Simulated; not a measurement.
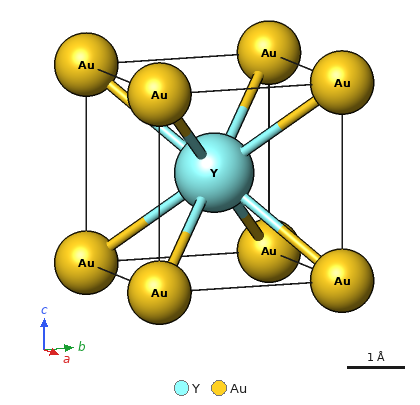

Crystal structure, ball-and-stick style, seen slightly off an axis. Lines trace the edges of the unit cell. Cell: a = 3.488 Å, b = 3.488 Å, c = 3.559 Å, α = 90.00°, β = 90.00°, γ = 90.00°.

The material is YAu. Strictly the space group is P4/mmm (No. 123, within 0.01 Å). It is a distorted form of a primitive cubic structure, space group Pm-3m (No. 221) within 0.25 Å: caesium chloride (CsCl, B2) type. Atoms per cell: 2 (1 Y, 1 Au). Y is surrounded by eight Au in a cubic arrangement at about 3.0 Å. The Au atoms are each bonded to eight Y in a cubic arrangement at about 3.0 Å. The bonds build a three-dimensional framework.

It goes back to a structure as deposited in the Crystallography Open Database. The cell was then strained or its atoms displaced on purpose. It was the input of a calculation with the program.

Time and hardware: the run behind this (2 atoms in its input) took 5.5 s (wall time) on one thread of Arm Neoverse V2, with a peak memory of 0.42 GiB. The host was shared with other jobs. The program was a development build.
